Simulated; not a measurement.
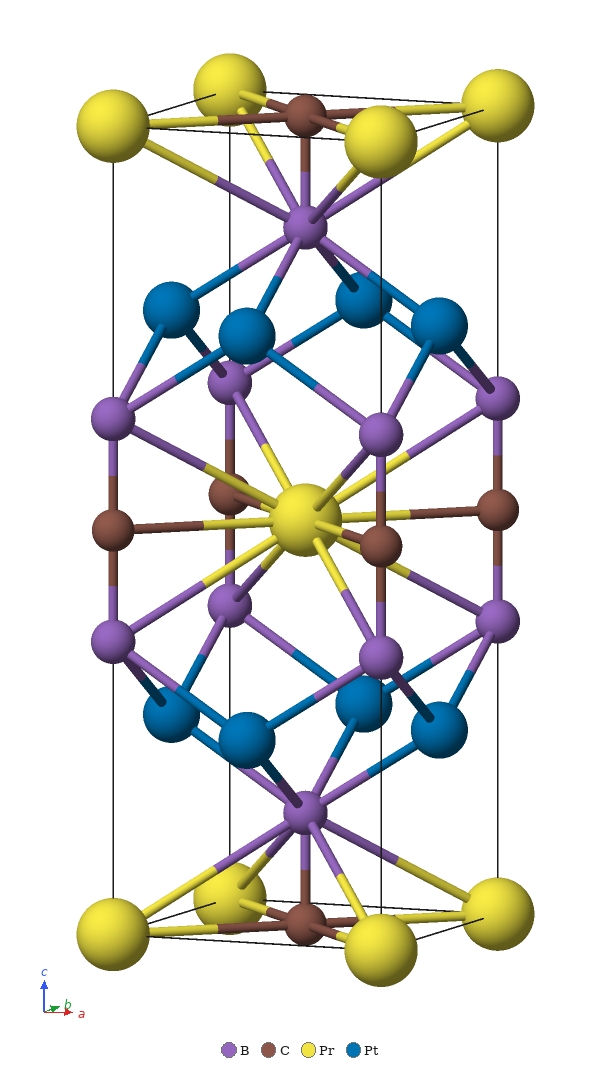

Shown here is a ball-and-stick view of the crystal, taken slightly off an axis. The outline marks the conventional unit cell.

Question: What ratio of elements does the structure have?

Answer: PrB2Pt2C. The cell holds 2 Pr, 4 B, 4 Pt, 2 C, counting shared atoms by their share.

Question: Give the space group.

Answer: I4/mmm (No. 139), with B on 4e, C on 2b, Pr on 2a and Pt on 4d.

Question: What is the topology of the bonding, in broad terms?

Answer: The bonds build a three-dimensional framework.

The model was built from a structure listed in the Materials Project. It was relaxed at fixed volume with DFT PBE+U, scalar-relativistic, plane waves, PAW.

Timing: a run of the PBE+U fixed-volume relaxation behind this (6 atoms in its input) took 68 s on 4 threads of Arm Neoverse V2, with a peak memory of 1.5 GiB. The host was shared with other jobs. The program was a development build.
